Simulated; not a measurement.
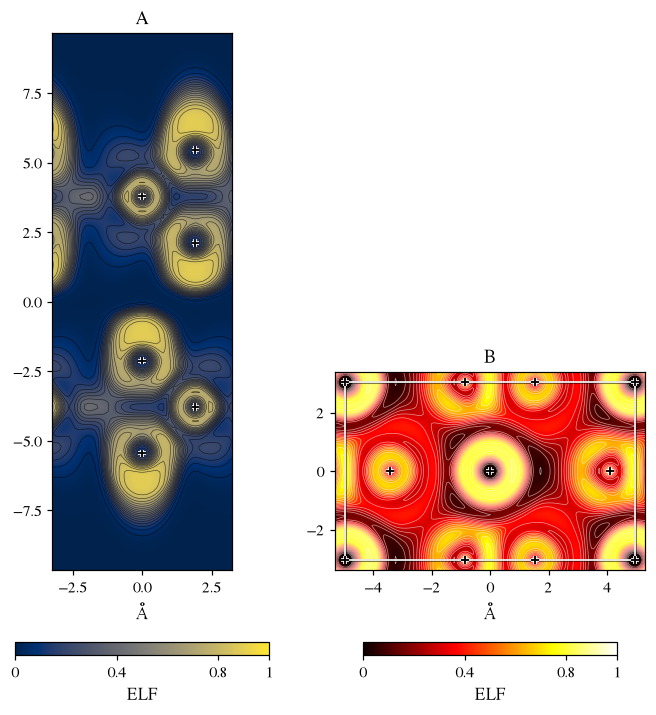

The ELF of 2 systems, each on a plane through atoms (crosses mark nuclei in the plane).

Theory: DFT PBE, scalar-relativistic, plane waves, PAW.

System 1: MoSe2 (slab), the (110) plane of the calculation cell, a cut from vacuum to vacuum. Computed without spin polarisation.

```
CELL_PARAMETERS angstrom
3.32023 0.00000 0.00000
-1.66012 2.87540 0.00000
0.00000 0.00000 45.42317
ATOMIC_POSITIONS crystal
Se 0.33333 0.66667 0.37995
Mo 0.66667 0.33333 0.41668
Se 0.33333 0.66667 0.45343
Se 0.66667 0.33333 0.54657
Mo 0.33333 0.66667 0.58332
Se 0.66667 0.33333 0.62005
```

System 2: LaSi3Ir, the (110) plane of the conventional cell. Space group I4mm; computed without spin polarisation.

```cif
data_structure
_symmetry_space_group_name_H-M 'P 1'
_symmetry_Int_Tables_number 1
_cell_length_a 4.2990
_cell_length_b 4.2990
_cell_length_c 9.8964
_cell_angle_alpha 90.000
_cell_angle_beta 90.000
_cell_angle_gamma 90.000
_cell_volume 182.90
loop_
_atom_site_label
_atom_site_type_symbol
_atom_site_fract_x
_atom_site_fract_y
_atom_site_fract_z
_atom_site_occupancy
La1 La 0.00000 0.00000 0.99849 1
La2 La 0.50000 0.50000 0.49849 1
Si1 Si 0.00000 0.50000 0.26228 1
Si2 Si 0.50000 0.00000 0.76228 1
Si3 Si 0.50000 0.00000 0.26228 1
Si4 Si 0.00000 0.50000 0.76228 1
Si5 Si 0.00000 0.00000 0.41235 1
Si6 Si 0.50000 0.50000 0.91235 1
Ir1 Ir 0.00000 0.00000 0.65410 1
Ir2 Ir 0.50000 0.50000 0.15410 1
```

Question: Which map belongs to which system?

Answer: Panel A is system 1, MoSe2: the plane holds Se and Mo. Mo–Se (2.54 Å): the ELF is about 0.50 at the midpoint. Panel B is system 2, LaSi3Ir: the plane holds La, Si and Ir. Si–Ir (2.39 Å): the ELF peaks at about 0.75 in the valence shell of Si, 0.8 Å from its nucleus, and is about 0.45 at the midpoint.

Cost: of two timed runs behind this (PBE cell relaxation; inputs of 5 to 6 atoms), the shorter took 59 s of wall time and the longer 2.8 min, on 2 to 4 threads of Arm Neoverse V1 or Arm Neoverse V2. Launch command of the longer: `dft run input.yaml --threads 2 --pin off --max-ram 5120MiB --backend cpu --events-out ev --progress --plain --runs-dir out`. The hosts were shared, so the times are rough. The program was a development build.
